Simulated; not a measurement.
# Single-point calculation, with input and output: Cu₃N

System: Cu₃N (Pm-3m, 4 atoms in the cell).
Method: DFT, PBE, plane waves, PAW, no spin polarisation.

The structure derives from an entry of the Crystallography Open Database. The geometry comes from this level: r2SCAN. It belongs to a series of runs on one base structure; here: scf.mixing.beta = 1.0. Figures and captions count atoms from 1; the log counts them from 0 in places.

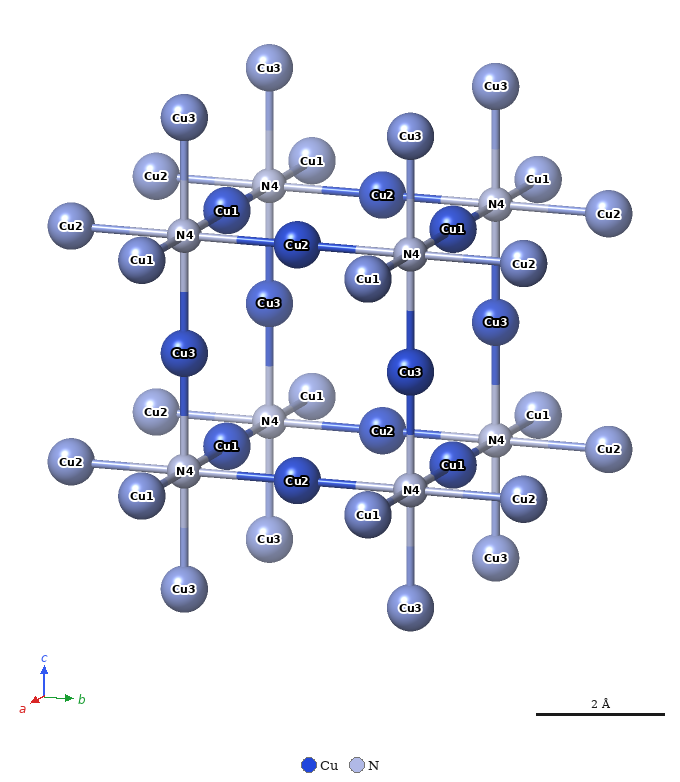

Fig. 1: The structure as given in the input (ball-and-stick view of the cell of the calculation, seen slightly off an axis; neighbours outside the cell are drawn fainter; atoms are numbered from 1 in the order of the input). An atom can appear more than once, as a periodic image.

Input
```yaml
crystal:
  lattice:
    - [3.7893700817, 0.0, 0.0]
    - [0.0, 3.7893700817, 0.0]
    - [0.0, 0.0, 3.7893700817]
  atoms:
    - { symbol: Cu, position: [0.5, 0.0, 0.0] }
    - { symbol: Cu, position: [0.0, 0.5, 0.0] }
    - { symbol: Cu, position: [0.0, 0.0, 0.5] }
    - { symbol: "N", position: [0.0, 0.0, 0.0] }
kpoints:
  mp_grid: { grid: [4, 4, 4] }
hamiltonian:
  xc: pbe
scf:
  occupations: { method: fermi_dirac, width: 0.02 }
  n_extra_bands: 5
  mixing: { beta: 1.0 }
  max_iter: 63
output:
  forces: true
  stress: true
  eigenvalues: true
```

Run as:
```bash
dft run input.yaml --threads 4 --pin off --max-ram 3686MiB --backend cpu --events-out ev --progress --plain --runs-dir out
```

The program's output
```
scf.n_extra_bands = 5 over 31 filled bands (N_el = 62.0): the run solves 36 bands
Engine: dft, aarch64-unknown-linux-gnu
Pseudopotentials: kind: paw
Pseudopotential: Cu, paw, valence charge 19, recommended cutoff 420 eV (normal), Cu.paw
Pseudopotential: N, paw, valence charge 5, recommended cutoff 420 eV (normal), N.paw
Functional definition: PBE
  parameter kappa = 0.804
  parameter beta = 0.06672455060314922
  exchange = pbe_x(kappa = kappa, mu = beta*pi^2/3)
  correlation = pbe_c(beta = beta)
Crystal: 4 atoms, lattice volume = 54.413 Å³
Basis set: ecut = 420 eV, 1045 PW (Γ), exchange–correlation on 54×54×54 points (8 copies of the dense FFT grid, shifted against one another)
Bands: 36, of which v1, the nominal top of the filled ones, is band 31 counted from 1 (30 counted from 0)
Symmetry: 48 space group operations
Space group: Pm-3m (ITA 221), of the structure as read, at distance tolerance 3.8e-5 Å
k-points: 10 of 64
Non-local potential: Cu, projectors of the file, l = 0: 3, l = 1: 2, l = 2: 3, l = 3: 1
Non-local potential: N, projectors of the file, l = 0: 2, l = 1: 2, l = 2: 1
PAW form: soft (Blöchl's): semilocal exchange-correlation on the pseudo side does not see the compensation charge
PAW one-centre angular grid: Cu, 590 points (default); XC on 64 Gauss nodes
PAW one-centre angular grid: N, 110 points (default); XC on 64 Gauss nodes
Initial density: superposition of atomic densities (neutral atoms: chi_scale 0, normalization atom), corrected by the library's trained network
Initial wavefunctions: pseudopotential atomic-orbital guess
Functional: x = pbe(κ = 0.804, μ = 0.2195149727645171), c = pbe(β = 0.06672455060314922)
SCF iter   1: F=—  HF=-20258.254977 eV  |F-HF|=—  |Δ(HF+E_count)|=         —  Δρ=6.07e-3  dr2=1.34e-2  ethr=1.77e-3  ⟨swp⟩=5.6  Hψ=1218  notcnv=0
preconditioner: auto → Resta (q_TF=auto, 2.788 Å⁻¹)  ε∞=14.1  [insulator: Δε(μ)=0.140 eV  Ē_g=8.570 eV  σ=0.020 eV  W_gap=0.94  n_scr=18 (ndim 8)  ℏωp=31.0 eV  f_vac=0.117  D(μ)=0.27/eV (n_scr^D=0)  ε∞_Penn≈14.1]
SCF iter   2: F=—  HF=-20258.264442 eV  |F-HF|=—  |Δ(HF+E_count)|=   9.47e-3  Δρ=1.23e-2  dr2=4.28e-2  ethr=2.15e-5  ⟨swp⟩=2.9  Hψ=808  notcnv=0  defer=8
preconditioner: auto → LDOS  [metal: Δε(μ)=0.029 eV  Ē_g=8.488 eV  σ=0.020 eV  W_gap=0.35  n_scr=18 (ndim 8)  ℏωp=31.0 eV  f_vac=0.117  D(μ)=2.05/eV (n_scr^D=18)  β=1 kept]
SCF iter   3: F=—  HF=-20258.254305 eV  |F-HF|=—  |Δ(HF+E_count)|=   1.01e-2  Δρ=3.25e-3  dr2=3.55e-3  ethr=2.15e-5  ⟨swp⟩=2.7  Hψ=717  notcnv=0  defer=8
SCF iter   4: F=—  HF=-20258.253298 eV  |F-HF|=—  |Δ(HF+E_count)|=   1.01e-3  Δρ=3.31e-4  dr2=6.38e-5  ethr=5.73e-6  ⟨swp⟩=2.0  Hψ=542  notcnv=0  defer=8
SCF iter   5: F=—  HF=-20258.253259 eV  |F-HF|=—  |Δ(HF+E_count)|=   3.88e-5  Δρ=2.74e-4  dr2=2.94e-5  ethr=1.03e-7  ⟨swp⟩=2.4  Hψ=636  notcnv=0  defer=8
SCF iter   6: F=—  HF=-20258.253255 eV  |F-HF|=—  |Δ(HF+E_count)|=   4.09e-6  Δρ=5.54e-5  dr2=8.71e-7  ethr=4.74e-8  ⟨swp⟩=2.0  Hψ=467  notcnv=0  defer=8
SCF iter   7: F=-20258.253254 eV  HF=-20258.253254 eV  |F-HF|=5.09e-9  |Δ(HF+E_count)|=   1.58e-7  Δρ=5.71e-6  dr2=1.38e-8  ethr=1.61e-10  ⟨swp⟩=5.6  Hψ=1650  notcnv=0
SCF 1 converged in 7 iterations: F = -20258.253254 eV  dr2 = 1.38e-8
  greatest PAW one-centre occupation: 1.000 electrons in one spin orbital (limit 2), on the Cu atom at site 2 (counted from 0), in its partial waves of l = 0
```

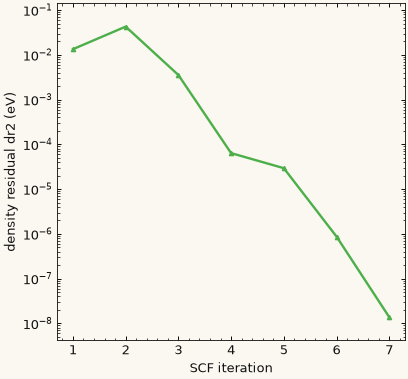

Fig. 2: Convergence of the self-consistent field: density residual dr2 against the SCF iteration. The residual comes down, with one marked jump up, by a factor of about 3, at step 2.

```
SCF converged after 7 iterations
Free energy (F): -20258.253254 eV
Harris-Foulkes:  -20258.253254 eV  (|F-HF|=5.09e-9)
Internal energy: -20258.252180 eV  (E = F + TS)
E sigma→0 (E₀):  -20258.252717 eV
Entropy (-TS):   -0.001074 eV (-0.269 meV/atom)
Fermi energy:    11.598377 eV
--- Per-component energies (eV) ---
  E_band       = -1371.908583
  E_kinetic    = 1029.236835
  E_local      = -15359.771749  (includes V_loc(G=0)·N_el)
  E_nonlocal   = 1225.916568
  E_hartree    = 6769.691765
  E_xc         = -325.786313
  E_vxc        = -419.139744  (∫ρ·V_xc dr)
  E_paw        = -5123.234572  (= ΣΔE_a)
  E_vpaw       = -1387.544036  (= ΣTr[D̂ρ^β])
  E_aug_tail   = 0.000787  (compensation charges beyond the density's cutoff)
  E_ewald      = -8474.305502
  E_smearing   = -0.001074  (= −TS)
  E_closure    = 0.000000  (closes the sum)
  Σ components = -20258.253254   (vs F -20258.253254, Δ=0.00e0)
--- Forces (eV/Å), atoms counted from 1 ---
  atom   1  Cu     0.00000000    -0.00000000     0.00000000
  atom   2  Cu     0.00000000     0.00000000     0.00000000
  atom   3  Cu     0.00000000    -0.00000000     0.00000000
  atom   4  N     -0.00000000    -0.00000000     0.00000000
  max |Σ_I F_I| component: 9.86e-29 eV/Å
--- Stress (GPa, compression-positive) ---
        4.413512       0.000000       0.000000
        0.000000       4.413512       0.000000
        0.000000       0.000000       4.413512
  P = ⅓ Tr σ = 4.4135 GPa (44.135 kbar)
--- Band table (eV; the first three rows and the last of 10) ---
  k-point 0: bands = ["-101.0959", "-101.0886", "-101.0886", "-58.6736", "-58.6736", "-58.6736", "-58.3849", "-58.3849", "-58.3849", "-58.3811", "-58.3811", "-58.3811", "-5.5171", "6.1263", "6.6214", "6.6214", "6.6214", "7.5708", "7.5708", "7.5708", "7.9932", "7.9932", "8.9527", "8.9527", "9.1459", "9.1459", "9.1459", "9.6950", "9.6950", "9.6950", "9.7376", "12.6037", "16.8608", "16.8608", "18.1173", "18.1173"]
  k-point 1: bands = ["-101.0949", "-101.0895", "-101.0886", "-58.6732", "-58.6732", "-58.6729", "-58.3859", "-58.3846", "-58.3846", "-58.3818", "-58.3818", "-58.3812", "-5.3080", "4.9261", "6.1721", "6.1721", "6.7294", "7.6298", "7.9929", "7.9929", "8.0041", "8.2455", "8.9564", "9.0844", "9.1514", "9.1514", "9.2906", "9.5824", "9.6952", "9.8684", "9.8684", "13.0947", "15.2784", "17.2517", "18.3947", "18.3947"]
  k-point 2: bands = ["-101.0934", "-101.0910", "-101.0886", "-58.6727", "-58.6727", "-58.6721", "-58.3868", "-58.3838", "-58.3838", "-58.3830", "-58.3830", "-58.3813", "-5.0763", "3.8623", "5.8931", "5.8931", "7.5524", "7.6944", "7.8254", "8.2009", "8.2009", "8.6185", "8.9409", "8.9413", "9.0173", "9.1556", "9.1556", "9.3286", "9.6955", "10.1061", "10.1061", "13.1476", "14.8867", "18.3713", "18.7482", "18.7482"]
  k-point 9: bands = ["-101.0910", "-101.0910", "-101.0910", "-58.7131", "-58.6515", "-58.6515", "-58.4014", "-58.4014", "-58.4014", "-58.3666", "-58.3666", "-58.3666", "-4.1530", "3.5814", "3.5814", "3.5814", "7.8285", "8.4722", "8.4722", "8.4722", "8.4989", "8.4989", "8.4989", "9.3446", "9.3446", "9.6519", "9.6519", "9.6519", "11.5504", "11.5504", "11.5504", "12.2375", "12.2375", "12.2375", "17.6590", "19.6433"]
```

Key numbers

| quantity | value |
| --- | --- |
| outcome | converged |
| space group (tolerance 0.01 Å) | Pm-3m (221) |
| electrons treated | 62 |
| free energy | −20258.2533 eV |
| Fermi energy | 11.598 eV |
| band gap | 0.10 eV |
| pressure | 4.41 GPa |
| largest force (length of the vector) | under 0.001 eV/Å |
| hardware | 4 threads of Arm Neoverse V1, 112 GiB of memory available, shared host |
| wall time | 0.93 s (CPU time 2.4 s) |
| peak memory | 0.29 GiB |

Remarks

Settings noted for this run: scf.mixing.beta = 1.0.
